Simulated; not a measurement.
The structure in question:

```
CELL_PARAMETERS angstrom
2.74279 0.00000 0.00000
0.00000 2.74279 0.00000
0.00000 0.00000 3.56680
ATOMIC_POSITIONS crystal
C 0.50000 0.50000 0.50000
C 0.00000 0.50000 0.25000
C 0.00000 0.00000 0.00000
C 0.50000 0.00000 0.75000
```

Describe what this structure looks like.

The element is carbon. Its lattice is body-centred tetragonal, its space group I4_1/amd (No. 141). The cell holds four atoms. C is coordinated by four C in a tetrahedral arrangement at 1.64 Å. The bonds build a three-dimensional framework.

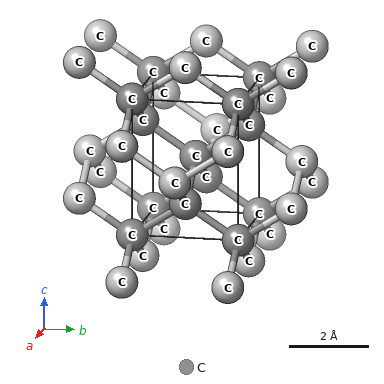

This ball-and-stick model is shown slightly off an axis. Thin lines show the conventional unit cell, with boundary atoms drawn in all their periodic places. Bonded atoms from the next cells complete the picture, in fainter colours.

The structure comes from a structure as deposited in the Crystallography Open Database. The cell was then strained or its atoms displaced on purpose. It went into a calculation with the program.

At this level of theory the cell isn't at rest (stretched, at -56 GPa), so its distances can differ from those at equilibrium, the more so the softer the solid.

Time and hardware: the r2SCAN single point behind this (2 atoms in its input) took 2.9 s on one thread of Intel Xeon Platinum 8259CL (Skylake/Cascade Lake), with a peak memory of 0.37 GiB. Launch command: `dft run input.yaml --threads 1 --pin off --max-ram 2560MiB --backend cpu --events-out ev --progress --plain --runs-dir out`. The host was shared, and the program was a development build.
